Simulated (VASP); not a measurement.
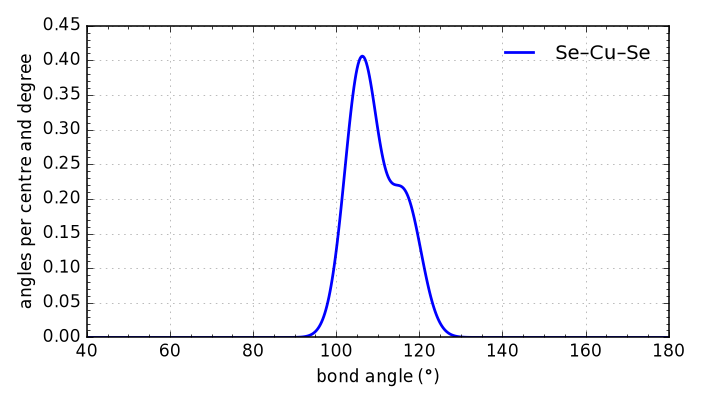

Bond-angle distributions computed from the structure of Cu₂SnHgSe₄; each angle is a Gaussian of σ = 4.0°. Bonds counted: Cu–Se up to 3.07 Å. Basis of the simulation: an entry of the Crystallography Open Database, as set up for an electronic-structure calculation.

Where do the angles cluster?

Se–Cu–Se: 106–116° (6 per centre)

What coordination geometry do the angles point to, counting the bonds named above alone?

Cu has 4 Se neighbours in a tetrahedral arrangement (distorted).

The structure has space group I-42m (No. 121); other forms of this composition would give other results.

Cost: the PBE single point behind this (8 atoms in its input) took 6.1 min of wall time on one MPI rank of Intel Xeon 6975P-C (Granite Rapids). The host was shared with other jobs, which can slow a run.
